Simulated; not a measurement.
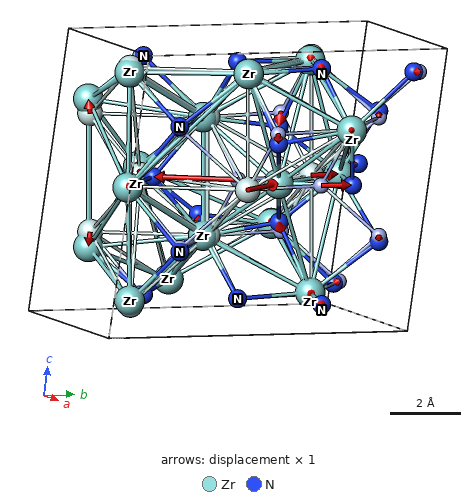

This is a relaxation of a defect cell of composition Zr$_{16}$N$_{19}$. The starting structure is drawn faded, the final one solid; red arrows show the displacements, at their true length.

A ball-and-stick model of the cell of the calculation (origin shifted), seen slightly off an axis.

Case: Zr on a N site (c), charge +0, atoms relaxed at the host's cell.

The calculation used DFT PBE, scalar-relativistic, plane waves, PAW. (plane-wave cutoff 420 eV; k-point mesh 3 × 2 × 3; occupations gaussian; smearing width 0.01 eV; mesh shifted by (0, 0.5, 0); collinear spin; atoms relaxed in a fixed cell; force threshold 0.025 eV/Å; at most 45 steps)

### What did the optimiser do to the structure, and how much energy did it gain?

Over 27 geometry steps the energy falls by 10.133 eV per cell of the calculation. The largest force component goes from 3.8 to 0.015 eV/Å. An N atom moves most: 2.51 Å along [−2 −3 0]. Largest moves by element: N 2.51 Å, Zr 1.75 Å. The cell stays as it was. Near-neighbour distances that change, for instance: N–Zr 2.286 → 5.374 Å, Zr–Zr 2.291 → 4.250 Å, N–Zr 2.057 → 3.872 Å, N–Zr 4.132 → 2.346 Å. New near contacts form, among them: N–Zr (3.36 → 2.25 Å), N–Zr (3.36 → 2.34 Å), N–Zr (3.44 → 2.30 Å), N–Zr (4.13 → 2.35 Å). Near contacts open, among them: N–Zr (2.06 → 3.87 Å), N–Zr (2.29 → 5.37 Å). Bond angles that change, for instance: Zr–N–Zr 105.0° → 148.7°, Zr–N–Zr 89.2° → 128.3°, Zr–N–Zr 97.4° → 134.4°. The program noted that the starting moments weren't kept. The run took 33 min on 4 threads of Intel(R) Xeon(R) Processor @ 2.70GHz, with other jobs on the host, peak memory 2.1 GiB.

Limits of the set-up: the periodic images lie only 6.0 Å apart, so the values are limited by the cell's size.
